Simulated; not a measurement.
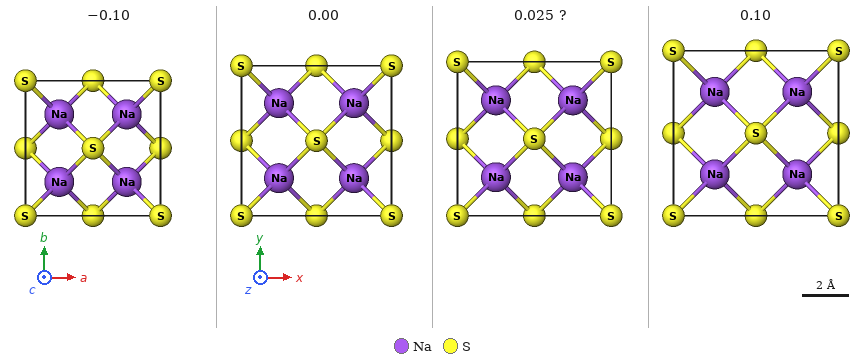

Energy scan for solid Na₂S (Fm-3m), in which the cell is strained equally along x and y, with the atoms kept at their fractional coordinates. x, y and z are the Cartesian axes of the input. Style: ball-and-stick. Shown: the conventional cell (4 times the calculation's cell), along the c axis. Lengths and directions refer to the drawn axes.

The calculation used an electronic-structure code, DFT r2SCAN, scalar-relativistic, plane waves, PAW. Settings: plane-wave cutoff 500 eV; k-point mesh 6 × 6 × 6; occupations gaussian; smearing width 0.05 eV; no spin polarisation. Energies (free energies at the smearing named) are counted from the cell as listed in its source, which wasn't relaxed.

| strain | energy change (meV/atom) |
| --- | --- |
| −0.100 | 125.9 |
| −0.075 | 65.7 |
| −0.050 | 26.6 |
| 0.000 | 0.0 |
| 0.025 | ? |
| 0.050 | 26.9 |
| 0.075 | 55.8 |
| 0.100 | 92.8 |

**Fill in the missing row.**

A straight line between the two neighbours gives 13.4 meV/atom. A cubic through the four nearest rows (−0.050, 0.000, 0.050, 0.075) gives, with Lagrange weights, (−0.0500)(26.6) + (0.5000)(0.0) + (0.7500)(26.9) + (−0.2000)(55.8) = 7.7 meV/atom. The calculation gives 7.8 meV/atom, so the cubic is 0.1 meV/atom too low and the straight line 5.6 meV/atom too high, as the curve bends upwards here.

The whole profile:

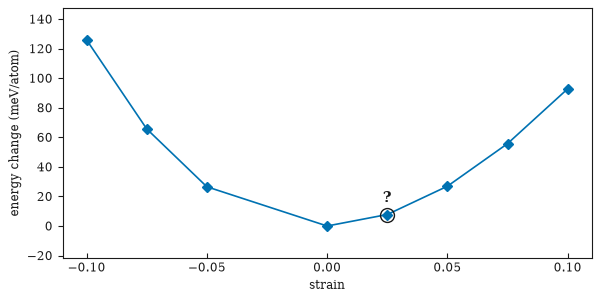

Timing: 8 of the runs behind this (r2SCAN single point; inputs of 3 atoms) took 3.4 to 4.5 s of wall time each (median 4 s), on one thread (processor not recorded). The program was a development build.
